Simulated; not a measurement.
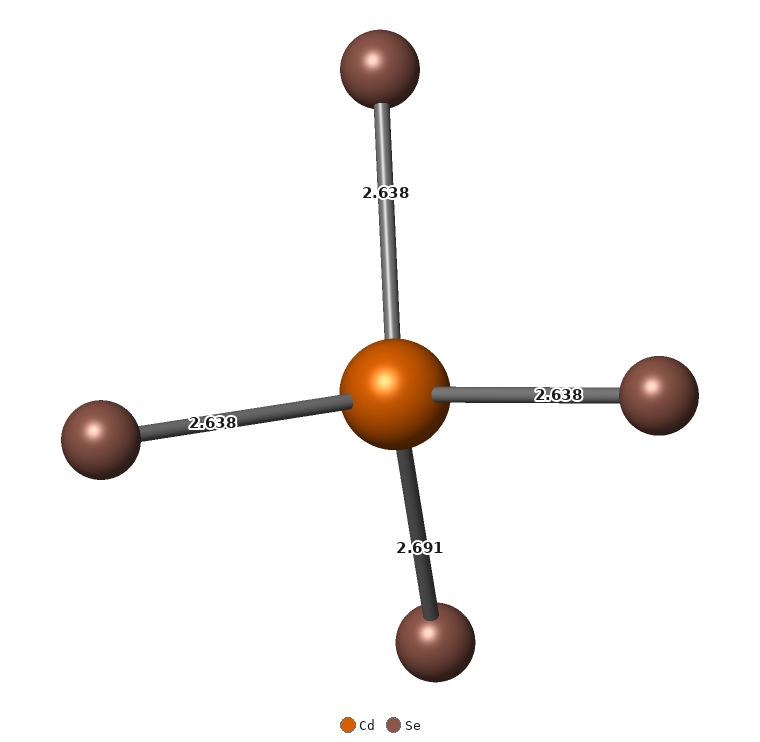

The surroundings of site Cd1 (at 0.667, 0.333, 0.497) in ZnCdSe$_{2}$ (P3m1), with bond lengths in Å.

The cell is taken from the input geometry of an electronic-structure calculation (not necessarily at equilibrium).

```yaml
crystal:
  lattice:
    - [4.22497, 0.00000, 0.00000]
    - [-2.11248, 3.65893, 0.00000]
    - [0.00000, 0.00000, 6.92533]
  atoms:
    - { symbol: Zn, position: [0.00000, 0.00000, 0.00013] }
    - { symbol: Cd, position: [0.66667, 0.33333, 0.49714] }
    - { symbol: Se, position: [0.66667, 0.33333, 0.10854] }
    - { symbol: Se, position: [0.00000, 0.00000, 0.64220] }
```

Bond valence s = exp((R0 − d)/b), R0 fitted to published crystal structures with b = 0.37 Å; R0 in Å: Cd2+–Se 2.372.

Question: Calculate the bond-valence sum of Cd1 from the bonds drawn.

Answer: 3 × 0.487 + 1 × 0.422 = 1.88 v.u., against a formal valence of 2: underbonded (bonds long for this ion) by 0.12.

Further R0 (Å): Zn2+–Se 2.221.

Question: And over the whole structure?

Answer:
| site | x, y, z | formal valence | bond-valence sum | difference |
| --- | --- | --- | --- | --- |
| Zn1 | 0.000, 0.000, 0.000 | +2 | 1.73 | -0.27 |
| Cd1 | 0.667, 0.333, 0.497 | +2 | 1.89 | -0.11 |
| Se1 | 0.667, 0.333, 0.109 | −2 | 1.66 | -0.34 |
| Se2 | 0.000, 0.000, 0.642 | −2 | 1.97 | -0.03 |

These sums include all anions within 5 Å. The global instability index (root mean square of the differences over all atoms) is 0.22 v.u.: above 0.2, which by the usual rule of thumb marks a strained structure, or a parameter that doesn't suit the bond. The cell was not relaxed for this table, and a volume that is off by a few per cent shifts all sums together.

The LDA single point behind this (4 atoms in its input) needed 37 s on one thread (processor not recorded). The program was a development build.
